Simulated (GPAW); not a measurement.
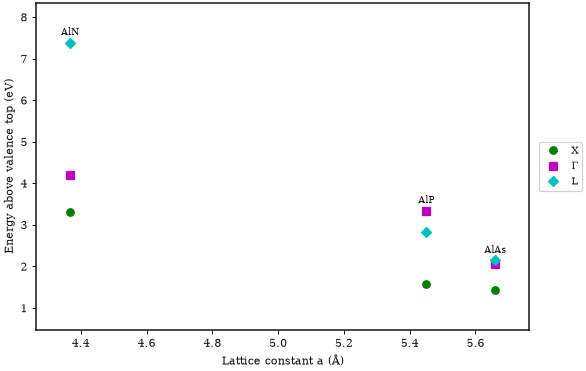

Lowest conduction level at each named k point, counted from the valence-band top at Γ, for three zincblende crystals against the lattice constant, each in its database cell. All by GPAW with PBE, without spin-orbit coupling, no moments; potentials: GPAW PAW data sets (gpaw-data 1.2.1).

### How does the value at Γ change from N to As?

AlN 4.20, AlP 3.34 and AlAs 2.06 eV: it falls at each step to the heavier element.

### With the valence top at Γ, which of these have their lowest conduction level there too?

Not one of them; AlN has it at X, AlP has it at X and AlAs has it at X.

```csv
compound,a (Å),k mesh,X (eV),Γ (eV),L (eV)
AlN,4.368,10×10×10,3.31,4.20,7.39
AlP,5.451,8×8×8,1.57,3.34,2.83
AlAs,5.661,8×8×8,1.43,2.06,2.15
```

LDA, GGA and most meta-GGA functionals understate gaps. The usual form of AlN is wurtzite. AlAs: spin-orbit coupling is left out, which matters for As. The cells aren't all at rest for this functional, so they lie at different pressures.

Cost: 3 timed runs behind this (PBE single point; inputs of 2 atoms) took 5.8 to 11 s of wall time each, on one thread of various Arm Neoverse and Intel Xeon processors. The hosts were shared with other jobs.
